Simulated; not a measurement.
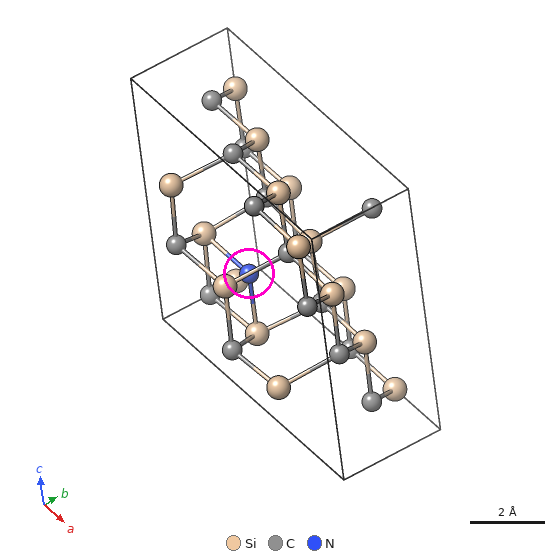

Shown here is a ball-and-stick view of the crystal, taken slightly off an axis. The parallelepiped is the supercell. The host is SiC, in a cell of 32 sites, and the cell is neutral. A ring marks the defect's site.

**Identify the point defect.**

An interstitial nitrogen atom. It is bonded to four Si in a tetrahedral arrangement at about 1.9 Å.

Run with an electronic-structure code, DFT PBE, scalar-relativistic, plane waves, PAW and these settings: E_cut = 420 eV, k-point mesh 2×2×2, Gaussian smearing of 0.01 eV, collinear spins.

**Does a spin moment come with the defect?**

Yes, a net moment of 3.0 μB per cell in this solution.

The atoms were relaxed in the host's cell with DFT PBE, scalar-relativistic, plane waves, PAW.

Time and hardware: the PBE relaxation behind this (33 atoms in its input) took 36 s (wall time) on 4 threads of Intel Xeon Platinum 8488C (Sapphire Rapids), with a peak memory of 1.2 GiB. The machine was shared, so the time is rough. The program was a development build.
